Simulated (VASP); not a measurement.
# Geometry relaxation, with input and output: TiPd (part 4 of 5)

TiPd (slab, 6 atoms in the cell); Kohn-Sham DFT of a periodic cell, PBEsol, VASP PAW PBE potentials, recommended, no spin polarisation (VASP 6.6.1); cutoff 520 eV, 9×9×1 k-mesh, Gaussian smearing of 0.1 eV. The structure derives from an entry of the Crystallography Open Database. It belongs to a series of runs on one base structure; here: clean slab, lower half held.

Geometry of the input (Å; fractional positions):
```
3.1319  0.0000  0.0000
0.0000  3.1319  0.0000
0.0000  0.0000  24.8297
Ti 0.5000  0.5000  0.3423
Ti 0.5000  0.5000  0.4685
Ti 0.5000  0.5000  0.5946
Pd 0.0000  0.0000  0.4054
Pd 0.0000  0.0000  0.5315
Pd 0.0000  0.0000  0.6577
```

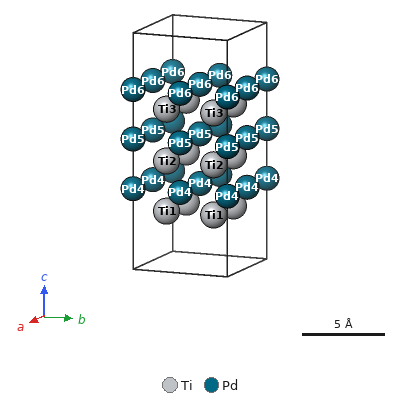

*The geometry at step 2 of the log (spheres-only view of the 2 × 2 repeat of the cell, with the vacuum cut short, seen slightly off an axis; atoms are numbered from 1 in the order of the input).*

## Parts of OUTCAR, continued
```
 -----------------------------------------------------------------------------------
      1.56595      1.56595      8.50000         0.000000     -0.000000      0.508449
      1.56595      1.56595     11.63190         0.000000     -0.000000     -0.024171
      1.56595      1.56595     14.86449         0.000000      0.000000     -0.156333
      0.00000      0.00000     10.06595         0.000000      0.000000     -0.324491
      0.00000      0.00000     13.16613         0.000000      0.000000     -0.128509
      0.00000      0.00000     16.25692         0.000000     -0.000000      0.125055
 -----------------------------------------------------------------------------------
    total drift:                                0.000000      0.000000      0.000881

  FREE ENERGIE OF THE ION-ELECTRON SYSTEM (eV)
  ---------------------------------------------------
  free  energy   TOTEN  =       -43.1900806851 eV

  energy  without entropy=      -43.1344425580  energy(sigma->0) =      -43.16226162

[... ionic steps 4 to 7 ...]

--------------------------------------- Ionic step        8  -------------------------------------------

 number of electron      66.0000009 magnetization

------------------------ aborting loop because EDIFF is reached ----------------------------------------

  FORCE on cell =-STRESS in cart. coord.  units (eV):
  Direction    XX          YY          ZZ          XY          YZ          ZX
  --------------------------------------------------------------------------------------
  -------------------------------------------------------------------------------------
  Total       -5.1021965     -5.1021965     -1.2757614      0.0000000      0.0000000      0.0000000
  in kB      -33.5645451    -33.5645451     -8.3925329      0.0000000      0.0000000      0.0000000
  external PRESSURE =     -25.1738743 kB  Pullay stress =       0.0000000 kB

 VOLUME and BASIS-vectors are now :
 -----------------------------------------------------------------------------
  energy-cutoff  :      520.00
  volume of cell :      243.55
      direct lattice vectors                 reciprocal lattice vectors
     3.131896506  0.000000000  0.000000000     0.319295353  0.000000000  0.000000000
     0.000000000  3.131896506  0.000000000     0.000000000  0.319295353  0.000000000
     0.000000000  0.000000000 24.829741265     0.000000000  0.000000000  0.040274282

 POSITION                                       TOTAL-FORCE (eV/Angst)
 -----------------------------------------------------------------------------------
      1.56595      1.56595      8.50000         0.000000     -0.000000      0.491371
      1.56595      1.56595     11.63190         0.000000     -0.000000     -0.112183
      1.56595      1.56595     14.84878        -0.000000     -0.000000     -0.020596
      0.00000      0.00000     10.06595         0.000000      0.000000     -0.330566
      0.00000      0.00000     13.12646         0.000000     -0.000000      0.005817
      0.00000      0.00000     16.27092         0.000000     -0.000000     -0.033844
 -----------------------------------------------------------------------------------
    total drift:                                0.000000      0.000000     -0.000079

  FREE ENERGIE OF THE ION-ELECTRON SYSTEM (eV)
  ---------------------------------------------------
  free  energy   TOTEN  =       -43.1963267483 eV

  energy  without entropy=      -43.1417692056  energy(sigma->0) =      -43.16904798

--------------------------------------- Ionic step        9  -------------------------------------------

 number of electron      66.0000009 magnetization

------------------------ aborting loop because EDIFF is reached ----------------------------------------

  FORCE on cell =-STRESS in cart. coord.  units (eV):
  Direction    XX          YY          ZZ          XY          YZ          ZX
  --------------------------------------------------------------------------------------
  -------------------------------------------------------------------------------------
  Total       -5.1022883     -5.1022883     -1.2774591      0.0000000      0.0000000      0.0000000
  in kB      -33.5651487    -33.5651487     -8.4037008      0.0000000      0.0000000      0.0000000
  external PRESSURE =     -25.1779994 kB  Pullay stress =       0.0000000 kB

 VOLUME and BASIS-vectors are now :
 -----------------------------------------------------------------------------
  energy-cutoff  :      520.00
  volume of cell :      243.55
      direct lattice vectors                 reciprocal lattice vectors
     3.131896506  0.000000000  0.000000000     0.319295353  0.000000000  0.000000000
     0.000000000  3.131896506  0.000000000     0.000000000  0.319295353  0.000000000
     0.000000000  0.000000000 24.829741265     0.000000000  0.000000000  0.040274282

 POSITION                                       TOTAL-FORCE (eV/Angst)
 -----------------------------------------------------------------------------------
      1.56595      1.56595      8.50000        -0.000000      0.000000      0.491894
      1.56595      1.56595     11.63190        -0.000000     -0.000000     -0.108592
      1.56595      1.56595     14.84892        -0.000000      0.000000     -0.019847
      0.00000      0.00000     10.06595        -0.000000      0.000000     -0.330534
      0.00000      0.00000     13.12817         0.000000      0.000000     -0.001287
      0.00000      0.00000     16.27072         0.000000      0.000000     -0.031634
 -----------------------------------------------------------------------------------
    total drift:                                0.000000      0.000000      0.000046

  FREE ENERGIE OF THE ION-ELECTRON SYSTEM (eV)
  ---------------------------------------------------
  free  energy   TOTEN  =       -43.1963340437 eV

  energy  without entropy=      -43.1417431636  energy(sigma->0) =      -43.16903860

--------------------------------------- Ionic step       10  -------------------------------------------

 number of electron      66.0000008 magnetization

 dipolmoment           0.000000      0.000000      0.029180 electrons x Angstroem

 Free energy of the ion-electron system (eV)
  ---------------------------------------------------
  ext. energy  EPLUGINS =         0.00000000
  ---------------------------------------------------
  free energy    TOTEN  =       -43.19645692 eV

  energy without entropy =      -43.14176714  energy(sigma->0) =      -43.16911203

 E-fermi :   1.1731     XC(G=0):  -5.6977     alpha+bet : -6.4918

 val. band max:        1.1520390542   @ k =   0.1111   0.1111   0.0000
 cond. band min:       1.1754984138   @ k =   0.3333   0.2222   0.0000
 fundamental gap:      0.0234593596
 Fermi energy:         1.1731327378

 k-point     1 :       0.0000    0.0000    0.0000
  band No.  band energies     occupation
      1     -56.2896      2.00000
      2     -56.1169      2.00000
      3     -56.0635      2.00000
      4     -32.6440      2.00000
      5     -32.5386      2.00000
      6     -32.5207      2.00000
      7     -32.5207      2.00000
      8     -32.4316      2.00000
      9     -32.3674      2.00000
     10     -32.3674      2.00000
     11     -32.2673      2.00000
     12     -32.2673      2.00000
     13      -5.9694      2.00000
     14      -4.8608      2.00000
     15      -4.0580      2.00000
     16      -3.9710      2.00000
     17      -3.7484      2.00000
     18      -3.5909      2.00000
     19      -3.1281      2.00000
     20      -3.1139      2.00000
     21      -2.5350      2.00000
     22      -2.2352      2.00000
     23      -2.2352      2.00000
     24      -2.0113      2.00000
     25      -2.0113      2.00000
     26      -1.8840      2.00000
     27      -1.6325      2.00000
     28      -1.3976      2.00000
     29      -1.3976      2.00000
     30      -1.2231      2.00000
     31       0.2261      2.00000
     32       0.4444      2.00000
     33       0.9378      1.99912
     34       1.1169      1.57370
     35       1.4249      0.00037
     36       1.4423      0.00014
     37       1.6343      0.00000
     38       1.7534      0.00000
     39       1.7534      0.00000

 k-point     2 :       0.1111    0.0000    0.0000
  band No.  band energies     occupation
      1     -56.2876      2.00000
      2     -56.1150      2.00000
      3     -56.0616      2.00000
      4     -32.6413      2.00000
      5     -32.5418      2.00000
      6     -32.5359      2.00000
      7     -32.5191      2.00000
      8     -32.4299      2.00000
      9     -32.3889      2.00000
     10     -32.3658      2.00000
     11     -32.2879      2.00000
     12     -32.2656      2.00000
     13      -5.7494      2.00000
     14      -4.6867      2.00000
     15      -3.9554      2.00000
     16      -3.8598      2.00000
     17      -3.6647      2.00000
     18      -3.4905      2.00000
     19      -3.1049      2.00000
     20      -3.0037      2.00000
     21      -2.7591      2.00000
     22      -2.3222      2.00000
     23      -2.0571      2.00000
     24      -2.0546      2.00000
     25      -1.9313      2.00000
     26      -1.8905      2.00000
     27      -1.7624      2.00000
     28      -1.4982      2.00000
     29      -1.3975      2.00000
     30      -1.3283      2.00000
     31       0.3237      2.00000
     32       0.6424      2.00000
     33       1.0275      1.96062
     34       1.0710      1.85135
     35       1.3966      0.00158
     36       1.4358      0.00020
     37       1.5730      0.00000
     38       1.9283      0.00000
     39       1.9581      0.00000

 k-point     3 :       0.2222    0.0000    0.0000
  band No.  band energies     occupation
      1     -56.2827      2.00000
      2     -56.1099      2.00000
      3     -56.0567      2.00000
      4     -32.6344      2.00000
      5     -32.5947      2.00000
      6     -32.5291      2.00000
      7     -32.5151      2.00000
      8     -32.4431      2.00000
      9     -32.4253      2.00000
     10     -32.3616      2.00000
     11     -32.3397      2.00000
     12     -32.2614      2.00000
     13      -5.1457      2.00000
     14      -4.2994      2.00000
     15      -3.7670      2.00000
     16      -3.6430      2.00000
     17      -3.4930      2.00000
     18      -3.2573      2.00000
     19      -3.2215      2.00000
     20      -2.8033      2.00000
     21      -2.5074      2.00000
     22      -2.3496      2.00000
     23      -2.2747      2.00000
     24      -2.0779      2.00000
     25      -2.0689      2.00000
     26      -1.9571      2.00000
     27      -1.7137      2.00000
     28      -1.5370      2.00000
     29      -1.4115      2.00000
     30      -1.2491      2.00000
     31       0.4404      2.00000
     32       0.9645      1.99683
     33       1.0886      1.76800
     34       1.2264      0.45123
     35       1.3180      0.04048
     36       1.5218      0.00000
     37       1.6798      0.00000
     38       1.9188      0.00000
     39       2.1063      0.00000

 k-point     4 :       0.3333    0.0000    0.0000
  band No.  band energies     occupation
      1     -56.2770      2.00000
      2     -56.1041      2.00000
      3     -56.0512      2.00000
      4     -32.6544      2.00000
      5     -32.6266      2.00000
      6     -32.5215      2.00000
      7     -32.5106      2.00000
      8     -32.5039      2.00000
      9     -32.4202      2.00000
     10     -32.3982      2.00000
     11     -32.3568      2.00000
     12     -32.2565      2.00000
     13      -4.3897      2.00000
     14      -4.0605      2.00000
     15      -3.8756      2.00000
     16      -3.5040      2.00000
     17      -3.2333      2.00000
     18      -3.1785      2.00000
     19      -2.8911      2.00000
     20      -2.6719      2.00000
     21      -2.5931      2.00000
     22      -2.3119      2.00000
     23      -2.2758      2.00000
     24      -2.0654      2.00000
     25      -1.9495      2.00000
     26      -1.7431      2.00000
     27      -1.7219      2.00000
     28      -1.4220      2.00000
     29      -1.3898      2.00000
     30      -0.4783      2.00000
     31       0.6142      2.00000
     32       0.8398      2.00000
     33       1.0170      1.97272
     34       1.3646      0.00679
     35       1.4703      0.00003
     36       1.6588      0.00000
     37       1.6960      0.00000
     38       1.8661      0.00000
     39       1.9284      0.00000

 k-point     5 :       0.4444    0.0000    0.0000
  band No.  band energies     occupation
      1     -56.2734      2.00000
      2     -56.1004      2.00000
      3     -56.0476      2.00000
      4     -32.6930      2.00000
      5     -32.6215      2.00000
      6     -32.5439      2.00000
      7     -32.5160      2.00000
      8     -32.5076      2.00000
      9     -32.4362      2.00000
     10     -32.4167      2.00000
     11     -32.3537      2.00000
     12     -32.2534      2.00000
     13      -4.1499      2.00000
     14      -3.9532      2.00000
     15      -3.8319      2.00000
     16      -3.4334      2.00000
     17      -3.1695      2.00000
     18      -3.0374      2.00000
     19      -2.7906      2.00000
     20      -2.7529      2.00000
     21      -2.5217      2.00000
     22      -2.4326      2.00000
     23      -2.0955      2.00000
     24      -2.0751      2.00000
     25      -1.9005      2.00000
     26      -1.7116      2.00000
     27      -1.4186      2.00000
     28      -0.9886      2.00000
     29      -0.5139      2.00000
     30       0.3367      2.00000
     31       0.4796      2.00000
     32       0.6102      2.00000
     33       0.9692      1.99607
     34       1.1906      0.80526
     35       1.2782      0.13714
     36       1.4728      0.00002
     37       1.8464      0.00000
     38       1.9241      0.00000
     39       1.9791      0.00000

 [... the levels of 9 k-points are left out ...]

 k-point    15 :       0.4444    0.4444    0.0000
  band No.  band energies     occupation
      1     -56.2582      2.00000
      2     -56.0849      2.00000
      3     -56.0322      2.00000
      4     -32.6736      2.00000
      5     -32.6732      2.00000
      6     -32.6094      2.00000
      7     -32.5239      2.00000
      8     -32.5235      2.00000
      9     -32.5033      2.00000
     10     -32.4177      2.00000
     11     -32.4173      2.00000
     12     -32.4012      2.00000
     13      -4.0919      2.00000
     14      -3.6745      2.00000
     15      -3.6126      2.00000
     16      -3.3343      2.00000
     17      -3.2938      2.00000
     18      -3.0155      2.00000
     19      -2.9995      2.00000
     20      -2.9021      2.00000
     21      -2.5208      2.00000
     22      -2.3527      2.00000
     23      -2.3311      2.00000
     24      -1.1760      2.00000
     25      -1.1424      2.00000
     26      -1.0330      2.00000
     27      -0.5516      2.00000
     28      -0.5194      2.00000
     29      -0.1518      2.00000
     30       0.0394      2.00000
     31       0.1262      2.00000
     32       0.3845      2.00000
     33       0.6714      2.00000
     34       0.6876      2.00000
     35       1.8920      0.00000
     36       2.1307      0.00000
     37       2.1391      0.00000
     38       2.5432      0.00000
     39       2.7083      0.00000

------------------------ aborting loop because EDIFF is reached ----------------------------------------

 vacuum level on the upper side and lower side of the slab       (xc-potential included)         0.201        -0.350

  FORCE on cell =-STRESS in cart. coord.  units (eV):
  Direction    XX          YY          ZZ          XY          YZ          ZX
  --------------------------------------------------------------------------------------
  -------------------------------------------------------------------------------------
  Total       -5.0755408     -5.0755408     -1.2445505      0.0000000      0.0000000      0.0000000
  in kB      -33.3891918    -33.3891918     -8.1872134      0.0000000      0.0000000      0.0000000
  external PRESSURE =     -24.9885323 kB  Pullay stress =       0.0000000 kB

 VOLUME and BASIS-vectors are now :
 -----------------------------------------------------------------------------
  energy-cutoff  :      520.00
  volume of cell :      243.55
      direct lattice vectors                 reciprocal lattice vectors
     3.131896506  0.000000000  0.000000000     0.319295353  0.000000000  0.000000000
     0.000000000  3.131896506  0.000000000     0.000000000  0.319295353  0.000000000
     0.000000000  0.000000000 24.829741265     0.000000000  0.000000000  0.040274282

 POSITION                                       TOTAL-FORCE (eV/Angst)
 -----------------------------------------------------------------------------------
      1.56595      1.56595      8.50000         0.000000      0.000000      0.492296
      1.56595      1.56595     11.63190         0.000000      0.000000     -0.114576
      1.56595      1.56595     14.84694        -0.000000     -0.000000     -0.021141
      0.00000      0.00000     10.06595         0.000000      0.000000     -0.331346
      0.00000      0.00000     13.12716         0.000000      0.000000     -0.000628
      0.00000      0.00000     16.26779         0.000000      0.000000     -0.024606
 -----------------------------------------------------------------------------------
    total drift:                                0.000000      0.000000     -0.001814

  FREE ENERGIE OF THE ION-ELECTRON SYSTEM (eV)
  ---------------------------------------------------
  free  energy   TOTEN  =       -43.1964569188 eV

  energy  without entropy=      -43.1417671352  energy(sigma->0) =      -43.16911203

 reached required accuracy - stopping structural energy minimisation

 vacuum level on the upper side and lower side of the slab         5.837         5.271
```

## CONTCAR
```
TiPd
   1.00000000000000
     3.1318965061999999    0.0000000000000000    0.0000000000000000
     0.0000000000000000    3.1318965061999999    0.0000000000000000
     0.0000000000000000    0.0000000000000000   24.8297412653999992
  Ti              Pd
     3     3
Selective dynamics
Direct
     0.5000000000000000    0.5000000000000000    0.3423313963999988   F   F   F
     0.5000000000000000    0.5000000000000000    0.4684662793000030   F   F   F
     0.5000000000000000    0.5000000000000000    0.5979500134528736   T   T   T
     0.0000000000000000    0.0000000000000000    0.4053988378000000   F   F   F
     0.0000000000000000    0.0000000000000000    0.5286869248240554   T   T   T
     0.0000000000000000    0.0000000000000000    0.6551736812061133   T   T   T

  0.00000000E+00  0.00000000E+00  0.00000000E+00
  0.00000000E+00  0.00000000E+00  0.00000000E+00
  0.00000000E+00  0.00000000E+00  0.00000000E+00
  0.00000000E+00  0.00000000E+00  0.00000000E+00
  0.00000000E+00  0.00000000E+00  0.00000000E+00
  0.00000000E+00  0.00000000E+00  0.00000000E+00
```

## Trajectory as extended XYZ (Å, eV, eV/Å), 10 frames, from step=0 to step=9
```
6
Lattice="3.1319 0.0000 0.0000 0.0000 3.1319 0.0000 0.0000 0.0000 24.8297" Properties=species:S:1:pos:R:3:forces:R:3 step=0 energy=-43.11185
Ti    1.5659    1.5659    8.5000    0.0000   0.0000   0.5462
Ti    1.5659    1.5659   11.6319    0.0000   0.0000  -0.1111
Ti    1.5659    1.5659   14.7638    0.0000   0.0000   1.1030
Pd    0.0000    0.0000   10.0659    0.0000   0.0000  -0.3931
Pd    0.0000    0.0000   13.1978    0.0000   0.0000  -0.3474
Pd    0.0000    0.0000   16.3297    0.0000   0.0000  -0.7976
6
Lattice="3.1319 0.0000 0.0000 0.0000 3.1319 0.0000 0.0000 0.0000 24.8297" Properties=species:S:1:pos:R:3:forces:R:3 step=1 energy=-43.17787
Ti    1.5659    1.5659    8.5000    0.0000   0.0000   0.5265
Ti    1.5659    1.5659   11.6319    0.0000   0.0000  -0.0566
Ti    1.5659    1.5659   14.8170    0.0000   0.0000   0.4316
Pd    0.0000    0.0000   10.0659    0.0000   0.0000  -0.3439
Pd    0.0000    0.0000   13.1811    0.0000   0.0000  -0.2484
Pd    0.0000    0.0000   16.2913    0.0000   0.0000  -0.3091
6
Lattice="3.1319 0.0000 0.0000 0.0000 3.1319 0.0000 0.0000 0.0000 24.8297" Properties=species:S:1:pos:R:3:forces:R:3 step=2 energy=-43.19008
Ti    1.5659    1.5659    8.5000    0.0000   0.0000   0.5084
Ti    1.5659    1.5659   11.6319    0.0000   0.0000  -0.0242
Ti    1.5659    1.5659   14.8645    0.0000   0.0000  -0.1563
Pd    0.0000    0.0000   10.0659    0.0000   0.0000  -0.3245
Pd    0.0000    0.0000   13.1661    0.0000   0.0000  -0.1285
Pd    0.0000    0.0000   16.2569    0.0000   0.0000   0.1251
6
Lattice="3.1319 0.0000 0.0000 0.0000 3.1319 0.0000 0.0000 0.0000 24.8297" Properties=species:S:1:pos:R:3:forces:R:3 step=3 energy=-43.19121
Ti    1.5659    1.5659    8.5000    0.0000   0.0000   0.5129
Ti    1.5659    1.5659   11.6319    0.0000   0.0000  -0.0302
Ti    1.5659    1.5659   14.8541    0.0000   0.0000  -0.0319
Pd    0.0000    0.0000   10.0659    0.0000   0.0000  -0.3272
Pd    0.0000    0.0000   13.1694    0.0000   0.0000  -0.1566
Pd    0.0000    0.0000   16.2645    0.0000   0.0000   0.0330
```

Run time: the PBEsol relaxation behind this (6 atoms in its input) took 39 min of wall time on one MPI rank of Intel Xeon 6975P-C (Granite Rapids). The command was `mpirun -np 1 vasp_std > vasp.out`. The host was shared with other jobs, which can slow a run.
